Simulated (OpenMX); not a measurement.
**Energy of Sm along an even scaling of the cell**

System: Sm (2 atoms in the cell).
Method: Kohn-Sham DFT of a periodic cell, LDA, OpenMX 2013 LDA set, spin-polarised (OpenMX 3.8.5).

The 7 runs differ only in the geometry, by an even scaling of the cell at fixed fractional positions. The structure derives from an entry of the Crystallography Open Database.

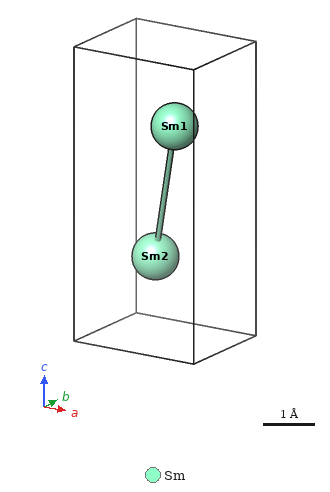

Figure 1. The structure of run 4 (ball-and-stick view of the cell of the calculation, seen slightly off an axis; atoms are numbered from 1 in the order of the input). An atom can appear more than once, as a periodic image.

## Input of run 4
```
System.CurrrentDirectory             ./
System.Name                          Sm
DATA.PATH                            ./DFT_DATA13
level.of.stdout                      1
level.of.fileout                     0
Species.Number                       1
<Definition.of.Atomic.Species
  Sm  Sm8.0-s3p2d2f1         Sm_CA13
Definition.of.Atomic.Species>

Atoms.Number                         2
Atoms.SpeciesAndCoordinates.Unit     FRAC
<Atoms.SpeciesAndCoordinates
    1  Sm    0.6666666667    0.3333333333    0.7500000000  10.500  5.500
    2  Sm    0.3333333333    0.6666666667    0.2500000000  10.500  5.500
Atoms.SpeciesAndCoordinates>

Atoms.UnitVectors.Unit               Ang
<Atoms.UnitVectors
     3.6440000000    0.0000000000    0.0000000000
    -1.8220000000    3.1557965714    0.0000000000
     0.0000000000    0.0000000000    5.8760000000
Atoms.UnitVectors>

scf.XcType                           LSDA-CA
scf.SpinPolarization                 on
scf.ElectronicTemperature            580.226
scf.energycutoff                     400.0
scf.maxIter                          160
scf.EigenvalueSolver                 band
scf.Kgrid                            9 9 5
scf.Mixing.Type                      rmm-diisk
scf.Init.Mixing.Weight               0.01
scf.Min.Mixing.Weight                0.001
scf.Max.Mixing.Weight                0.2
scf.Mixing.History                   40
scf.Mixing.StartPulay                15
scf.criterion                        1.0e-8
scf.stress.tensor                    on
MD.Type                              nomd
Band.dispersion                      on
Band.Nkpath                          9
<Band.kpath
   17   0.000000  0.000000  0.000000    0.500000  0.000000  0.000000  G M
   10   0.500000  0.000000  0.000000    0.333333  0.333333  0.000000  M K
   20   0.333333  0.333333  0.000000    0.000000  0.000000  0.000000  K G
    9   0.000000  0.000000  0.000000    0.000000  0.000000  0.500000  G A
   17   0.000000  0.000000  0.500000    0.500000  0.000000  0.500000  A L
   10   0.500000  0.000000  0.500000    0.333333  0.333333  0.500000  L H
   20   0.333333  0.333333  0.500000    0.000000  0.000000  0.500000  H A
    9   0.500000  0.000000  0.500000    0.500000  0.000000  0.000000  L M
    9   0.333333  0.333333  0.000000    0.333333  0.333333  0.500000  K H
Band.kpath>
```

Command:
```bash
openmx Sm.dat -nt 1 > Sm.std
```

Run 2 has the same physical settings and fractional positions; its lattice vectors (Å) are:
```
   3.594751    0.000000    0.000000
  -1.797375    3.113145    0.000000
   0.000000    0.000000    5.796585
```

## Results, with one run withheld

```csv
run,volume per atom (Å³),"free energy per atom, from the lowest run given (meV)"
1,31.759,11.72
2,32.435,?
3,33.110,2.18
4,33.786,0.21
5,34.462,0.00
6,35.138,1.49
7,35.813,4.53
```

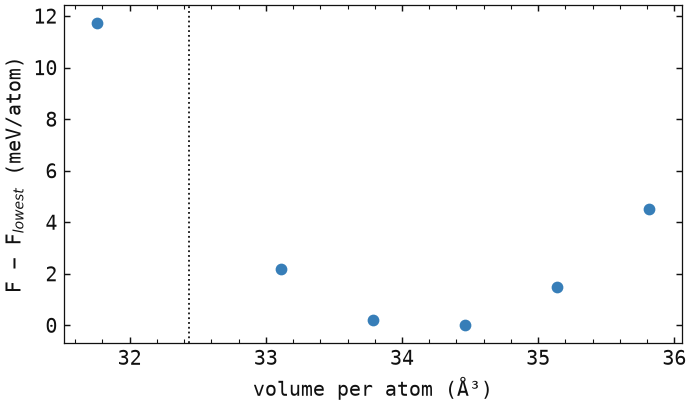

Figure 2. Free energy per atom of the runs given; the dotted line marks run 2.

Estimate the energy of run 2 from the others.

A cubic polynomial in V^(−2/3) (the Birch–Murnaghan form), fitted to the 6 runs given, misses them by at most 0.01 meV per atom. With x = V^(−2/3) − 0.09534 Å⁻², it reads F = −0.013517 + 470.47 x + 5.3663e+05 x² − 7.0468e+06 x³ (meV per atom). At run 2 it gives 5.98 meV per atom, and the run itself gives 5.98. The fit has its minimum at 34.203 Å³ per atom, where V d²F/dV² gives 20.5 GPa. Cell shape and fractional positions are held, so this is the stiffness under even scaling; the relaxed bulk modulus wasn't computed.

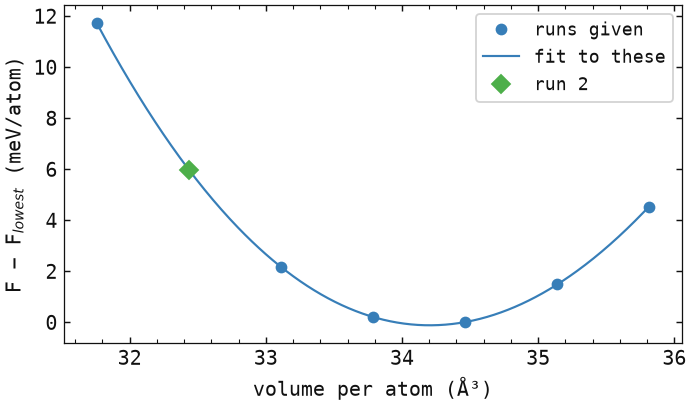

Figure 3. The fit and the withheld run.

## Some lines of the output (run 2)
```
[...]
  Cell_Volume =    437.760826611418 (Bohr^3)
        Total energy (Hartree) at MD = 1
   kloop=0
   kloop=1
   kloop=202
```

Notes: With a small basis of atomic orbitals these values can differ much from converged plane-wave results.

Wall time of the runs with 2 atoms in the input: LDA band structure, 5.8 min; LDA single point (6 runs), 4.8 to 11 min each. They ran on one thread of AMD EPYC 9R45 (Zen 5). Each time covers all that its run computed. The hosts were shared with other jobs.
